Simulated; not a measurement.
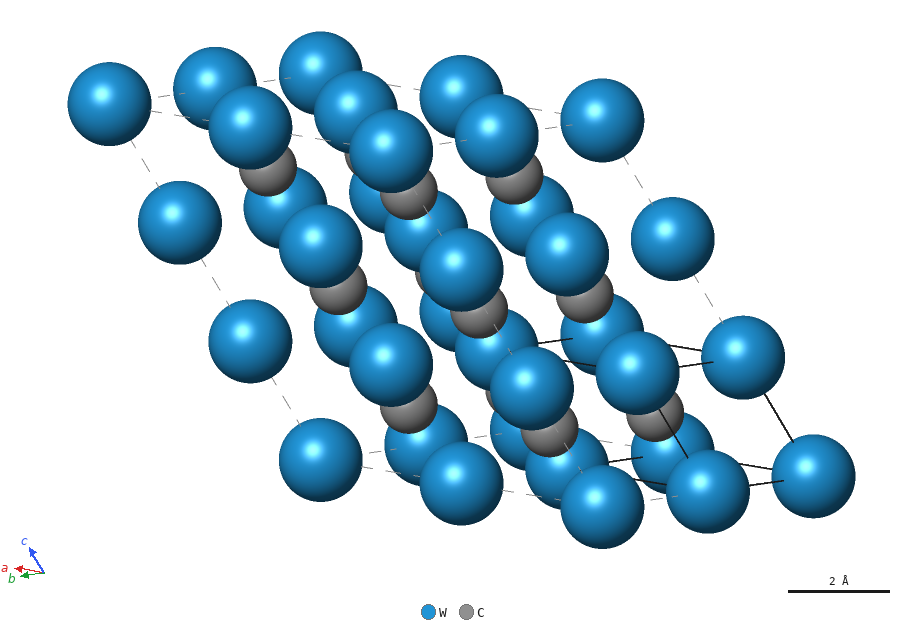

Spheres-only representation of a periodic structure, projected from a general direction. The picture spans 2×2×3 cells, one simulation cell being drawn with solid lines.

Here is the input:
```yaml
crystal:
  lattice:
    - [0.0, 2.0732947043, 2.0732947043]
    - [2.0732947043, 0.0, 2.0732947043]
    - [2.0732947043, 2.0732947043, 0.0]
  atoms:
    - { symbol: W, position: [0.0, 0.0, 0.0] }
    - { symbol: C, position: [0.5, 0.5, 0.5] }
basis:
  ecutwfc: 500
kpoints:
  mp_grid: { grid: [24, 24, 24] }
hamiltonian:
  xc: r2scan
scf:
  occupations: { method: gaussian, width: 0.15 }
output:
  forces: true
  stress: true
  eigenvalues: true
```
Run as:
```sh
dft run input.yaml --threads 2 --pin off --max-ram 5120MiB --backend cpu --events-out ev --progress --plain --runs-dir out
```

The numbers come from DFT r2SCAN, scalar-relativistic, plane waves, PAW, using plane waves up to 500 eV, the zone sampled with 24×24×24 points, Gaussian smearing of 0.15 eV, no spin polarisation.

**What is the band gap, if any?**

No gap: in this calculation bands cross the Fermi level.

**What is the computed pressure?**

The computed pressure is 81.4 GPa (compressed: it would expand).

Provenance: a structure listed in the Materials Project. The cell was then strained or its atoms displaced on purpose. It was run through an electronic-structure code as a DFT input.

At this level of theory the cell isn't at rest (compressed, at 81 GPa), so its distances can differ from those at equilibrium, the more so the softer the solid.

Cost: the r2SCAN single point behind this (2 atoms in its input) needed 16 s on 2 threads of Intel Xeon Platinum 8259CL (Skylake/Cascade Lake), with a peak memory of 0.52 GiB. The host was shared, and the program was a development build.
